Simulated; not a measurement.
# Calculations on AuBr and related structures

**1. Relaxation**

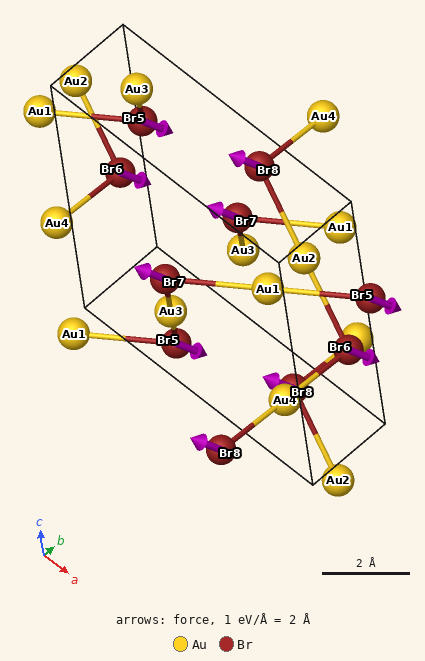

Starting geometry of solid AuBr (set up in I4_1/amd) with the computed forces as purple arrows. A ball-and-stick model of the cell of the calculation, seen slightly off an axis.

Level of theory: DFT PBE+D3(BJ), scalar-relativistic, plane waves, PAW. Settings: plane-wave cutoff 420 eV; k-point mesh 6 × 6 × 6; occupations gaussian; smearing width 0.02 eV; no spin polarisation; cell and atoms relaxed; force threshold 0.005 eV/Å; at most 80 steps.

Question: What follows when this structure is relaxed?

Answer: It isn't relaxed: the largest force vector, on Br atoms, is 0.48 eV/Å. The atoms end up moving mostly along the starting forces (cosine between the two patterns 1.00). After 4 accepted moves (5 points after the start) the energy has fallen by 49.0 meV per cell of the calculation. Largest force component: 0.48 eV/Å at the start, 0.00071 eV/Å at the end. The pressure goes from 1.48 to 0.02 GPa. The SCF was repeated once at an unchanged geometry on a basis and grid sized afresh for the cell, which shifted the energy by less than 0.05 meV per cell of the calculation at most. The largest moves relative to the cell, 0.051 Å, are those of Br5, Br6, Br7 and Br8. Br5 goes along [1 1 0]. Au stays in place. The volume changes by +0.5 %, with a = b = c 6.744 → 6.728 Å (−0.2 %), α 118.1° → 117.1°, β 118.1° → 117.1°, γ 93.4° → 95.1°. Some distances before and after: Au1–Br5 2.405 → 2.433 Å. The space group stays I4_1/amd (No. 141). The run took 43 s on 4 threads of Arm Neoverse V1, on a shared host, peak memory 0.82 GiB.

**2. Relaxation**

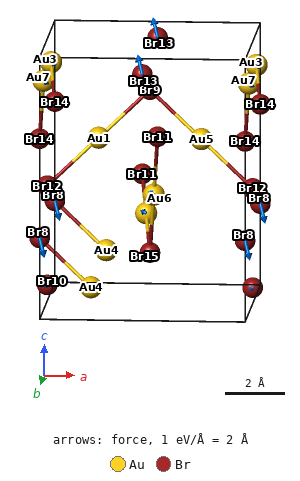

Starting geometry of a defect cell of composition Au₇Br₈ with the computed forces as blue arrows. Style: ball-and-stick. Shown: the cell of the calculation, reduced to other axes, from a free direction. Lengths and directions refer to the drawn axes.

Case: Au vacancy, atoms relaxed.

Computed with DFT PBE+D3(BJ), scalar-relativistic, plane waves, PAW.

Input
```yaml
crystal:
  lattice:
    - [7.0214288977, 0.0, 0.0]
    - [0.0, 7.0214288977, 0.0]
    - [0.0, 0.0, 9.080043305]
  atoms:
    - { symbol: Au, position: [0.5, 0.25, 0.625] }
    - { symbol: Au, position: [0.25, 0.5, 0.375] }
    - { symbol: Au, position: [0.75, 0.0, 0.875] }
    - { symbol: Au, position: [0.0, 0.25, 0.125] }
    - { symbol: Au, position: [0.5, 0.75, 0.625] }
    - { symbol: Au, position: [0.75, 0.5, 0.375] }
    - { symbol: Au, position: [0.25, 0.0, 0.875] }
    - { symbol: Br, position: [0.0, 0.0, 0.3105630303] }
    - { symbol: Br, position: [0.5, 0.5, 0.8105630303] }
    - { symbol: Br, position: [0.5, 0.0, 0.0605630303] }
    - { symbol: Br, position: [0.0, 0.5, 0.5605630303] }
    - { symbol: Br, position: [0.5, 0.0, 0.4394369697] }
    - { symbol: Br, position: [0.0, 0.5, 0.9394369697] }
    - { symbol: Br, position: [0.0, 0.0, 0.6894369697] }
    - { symbol: Br, position: [0.5, 0.5, 0.1894369697] }
basis:
  ecutwfc: 420
kpoints:
  mp_grid: { grid: [4, 4, 4] }
hamiltonian:
  xc: pbe
  dispersion: d3bj
scf:
  occupations: { method: gaussian, width: 0.05 }
output:
  forces: true
  stress: true
  eigenvalues: true
  write_density: true
  write_potential: true
  elf: true
  volumetric_format: npy
relax:
  adjacent_minimum: "off"
  f_tol: 0.02
  max_steps: 50
```

Launched with:
```bash
dft run input.yaml --threads 4 --pin off --max-ram 9216MiB --backend cpu --events-out ev --progress --plain --runs-dir out
```

> What follows when this structure is relaxed?

It isn't relaxed: the largest force vector, on Br atoms, is 0.36 eV/Å. The final displacements follow the starting forces only in part (cosine between the two patterns 0.55). The largest moves, 0.71 Å, are those of Br8 and Br13. Br8 goes along [−1 0 −1]. By element the largest moves are Br 0.71 Å, Au 0.40 Å. The cell stays as it was. Among the contacts that change: Au4–Br13 2.433 → 2.395 Å, Au1–Br12 2.433 → 2.469 Å, Au5–Br12 2.433 → 2.464 Å, Au2–Br15 2.433 → 2.455 Å. Among the angles between lasting bonds that change: Au3–Br10–Au7 92.3° → 88.1°, Br10–Au7–Br14 180.0° → 175.8°, Au3–Br14–Au7 92.3° → 95.5°. Over 6 accepted moves (7 points after the start) the energy falls by 0.251 eV per cell of the calculation. Largest force component: 0.35 eV/Å at the start, 0.0033 eV/Å at the end. 1 step only repeated the SCF at the same geometry.

Limits of the set-up: the cell has an odd number of electrons but was run without spin polarisation; the periodic images lie only 7.0 Å apart, so the values are limited by the cell's size.

**3. Vacancy jump**

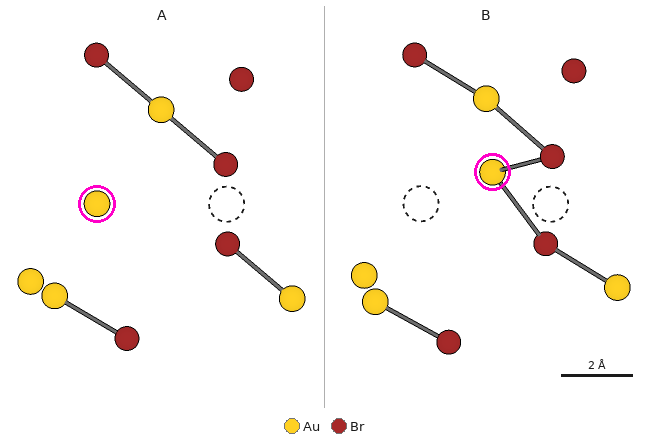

A vacancy jump of gold in AuBr (I4_1/amd phase), in a neutral cell with 15 atoms, whose images lie 7.0 Å apart. One frame is the relaxed vacancy; in the other the neighbouring Au atom (ringed) was set half-way along its jump of 3.36 Å and all atoms were relaxed in the symmetry of that start. Dashed circles mark empty sites. The picture is a ball-and-stick view of the slice 3.8 Å thick through the jump, out to 4.9 Å from its middle, seen across the jump.

All numbers below come from DFT PBE+D3(BJ), scalar-relativistic, plane waves, PAW. Set-up: plane-wave cutoff 420 eV; k-point mesh 4 × 4 × 4; occupations gaussian; smearing width 0.05 eV; no spin polarisation; atoms relaxed in a fixed cell; force threshold 0.02 eV/Å.

Q: What does the half-way point cost?

A: Frame B is the half-way start after relaxation. It lies 0.26 eV below the relaxed vacancy. The atom stays half-way, bowed 0.89 Å off the straight line, and this state lies lower. The vacancy kept the symmetry of its start, so it may not be in its lowest state. There it has 4 Br, 2 Au as nearest neighbours, the closest at 2.54 Å. Both cells are metallic on the mesh.

Limits of the set-up: the cell has an odd number of electrons but was run without spin polarisation; the periodic images lie only 7.0 Å apart, so the values are limited by the cell's size.
